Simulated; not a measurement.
EuCd₂Sb₂

Input file:

```
crystal:
  lattice:
    - [4.7853701634, 0.0, 0.0]
    - [-2.3926850817, 4.144252128, 0.0]
    - [0.0, 0.0, 7.650530047]
  atoms:
    - { symbol: Cd, position: [0.6666666667, 0.3333333333, 0.3641894414] }
    - { symbol: Cd, position: [0.3333333333, 0.6666666667, 0.6358105586] }
    - { symbol: Eu, position: [0.0, 0.0, 0.0], spin: 7.55 }
    - { symbol: Sb, position: [0.6666666667, 0.3333333333, 0.7576108158] }
    - { symbol: Sb, position: [0.3333333333, 0.6666666667, 0.2423891842] }
basis:
  ecutwfc: 420
  ecutrho_ratio: 4
kpoints:
  mp_grid: { grid: [8, 8, 4] }
  band_path:
    path:
      - [[0.0, 0.0, 0.0], [0.5, 0.0, 0.0], [0.33333333, 0.33333333, 0.0], [0.0, 0.0, 0.0], [0.0, 0.0, 0.5], [0.5, 0.0, 0.5], [0.33333333, 0.33333333, 0.5], [0.0, 0.0, 0.5]]
      - [[0.5, 0.0, 0.5], [0.5, 0.0, 0.0]]
      - [[0.33333333, 0.33333333, 0.5], [0.33333333, 0.33333333, 0.0]]
    npoints: 14
hamiltonian:
  xc: pbe
scf:
  occupations: { method: gaussian, width: 0.05 }
  lower_state_search: "off"
  n_extra_bands: 28
output:
  forces: true
  stress: true
  eigenvalues: true
  populations: true
  hubbard: { sites: [{ species: Eu, l: f }] }
  dos: { projected: true, de: 0.02, nscf_kmesh: { grid: [12, 12, 6] } }
  bader: true
  write_density: true
  write_potential: true
  elf: true
  volumetric_format: npy
magnetization:
  spin_polarized: true
checkpoint:
  read: start.run
  write: ck
  compress: false
  write_wavefunctions: false
  write_every: 100000
```

Run with:

```sh
dft run input.yaml --threads 4 --pin off --max-ram 7168MiB --backend cpu --events-out ev --progress --plain --runs-dir out
```

Below, planes, directions and counts refer to the conventional cell (a = 4.79 Å, b = 4.79 Å, c = 7.65 Å, α = 90.00°, β = 90.00°, γ = 120.00°).

Space group P-3m1; a cell that goes back to a database of computed crystals (as listed there, or changed since), not necessarily the ambient phase; started from the EuCd2Sb2 prototype, which need not be the ambient phase; no Hubbard U on the f states and no spin–orbit coupling; spin-polarised.

Computed with DFT PBE, scalar-relativistic, plane waves, PAW.

> Predict the valence pseudo-density, electron localisation function and spin density between the atoms.

Cd–Sb (2.92 Å): the density is about 0.27 e/Å³ at the midpoint; the ELF is about 0.45 at the midpoint: no shared electron pair shows on this line.
Eu–Sb (3.33 Å): the density is about 0.15 e/Å³ at the midpoint; the ELF peaks at about 0.60 in the valence shell of Sb, 1.3 Å from its nucleus, and drops to about 0.10 between the two atoms.
Cd–Sb (3.01 Å): the density is about 0.24 e/Å³ at the midpoint; the ELF is about 0.40 at the midpoint; no shared electron pair shows on this line.
The largest spin moments sit on Eu: +6.9 μB in one cell of 5 atoms: parallel main moments, as the calculation's own cell holds one site of this kind. The cell of the calculation (5 atoms) carries 7.0 μB of net spin moment.
Bader's partition of the density gives Cd +0.26, Eu +1.29 and Sb −0.91 e.

> Metal or insulator at this level of theory?

It is metallic or semimetallic at this level of theory: no gap opens.

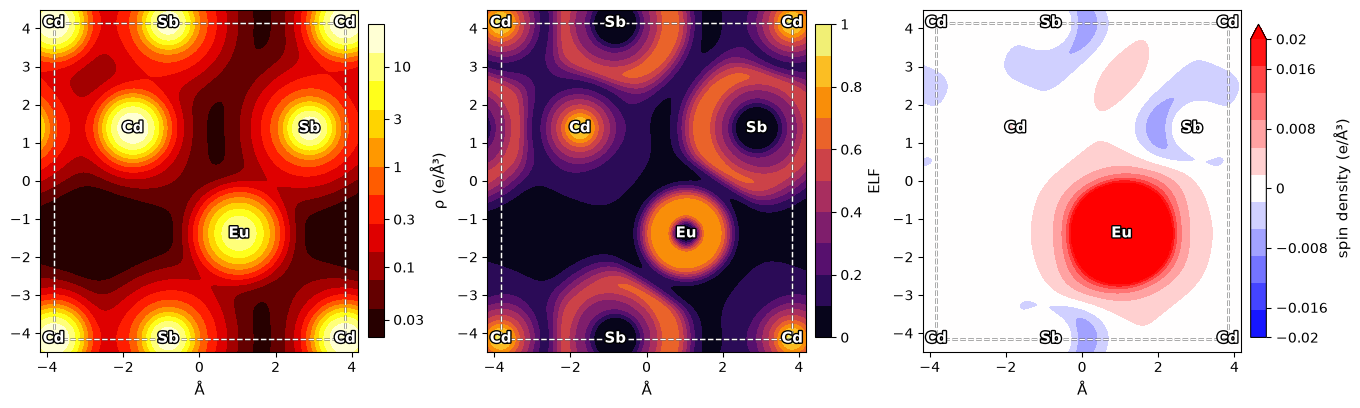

Computed valence pseudo-density, electron localisation function and spin density on the (110) plane of the conventional cell, in this order. 

In a PAW calculation such maps are meaningful between the atoms, not at the nuclei.

Cost: the run behind this (5 atoms in its input, 3 SCF iterations) took 64 s of wall time on 4 threads of Arm Neoverse V2, with a peak memory of 1.6 GiB. The host was shared, and the program was a development build.
